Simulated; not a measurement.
The structure in question:

```cif
data_structure
_symmetry_space_group_name_H-M 'P 1'
_symmetry_Int_Tables_number 1
_cell_length_a 4.2929
_cell_length_b 4.2929
_cell_length_c 4.2929
_cell_angle_alpha 90.000
_cell_angle_beta 90.000
_cell_angle_gamma 90.000
_cell_volume 79.11
loop_
_atom_site_label
_atom_site_type_symbol
_atom_site_fract_x
_atom_site_fract_y
_atom_site_fract_z
_atom_site_occupancy
Cu1 Cu 0.25000 0.25000 0.25000 1
Cu2 Cu 0.25000 0.75000 0.75000 1
Cu3 Cu 0.75000 0.75000 0.25000 1
Cu4 Cu 0.75000 0.25000 0.75000 1
O1 O 0.00000 0.00000 0.00000 1
O2 O 0.50000 0.50000 0.50000 1
```

Characterise the structure given above.

Answer. The material is Cu2O. Its lattice is primitive cubic, its space group Pn-3m (No. 224). Type of structure: cuprite (Cu₂O) type. The cell has 6 atoms, namely 4 Cu, 2 O. Cu is coordinated by two O in a linear arrangement at 1.86 Å. The O atoms are each bonded to four Cu in a tetrahedral arrangement at 1.86 Å. The bonds build a three-dimensional framework.

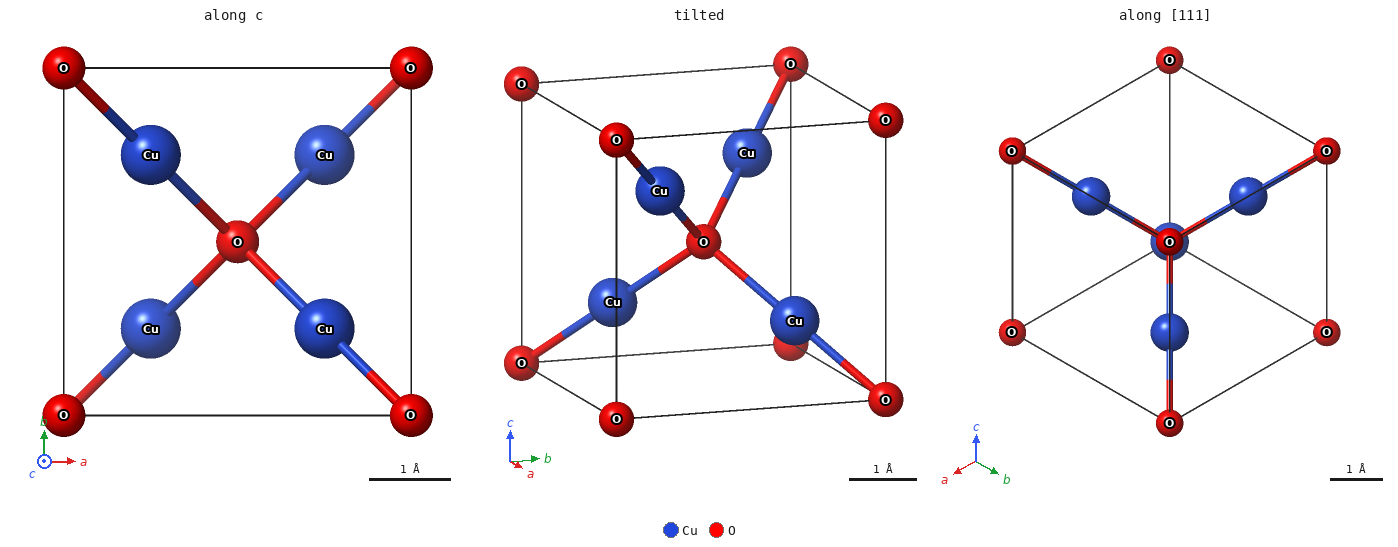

Drawn in the ball-and-stick manner and seen along the c axis, slightly off an axis and along [111]. The wireframe shows the conventional unit cell.

It goes back to a structure as deposited in the Crystallography Open Database. Earlier steps of the study, as a rule a relaxation of our own, may have changed the cell and positions, so they can lie some per cent off the listed ones. It was the input of a calculation with the program.

The PBE single point with spin-orbit coupling behind this (6 atoms in its input) took 13 s of wall time on 4 threads of Intel Xeon Platinum 8488C (Sapphire Rapids), with a peak memory of 1 GiB. Launch command: `dft run input.yaml --threads 4 --pin off --max-ram 7168MiB --backend cpu --events-out ev --progress --plain --runs-dir out`. The host was shared with other jobs. The program was a development build.
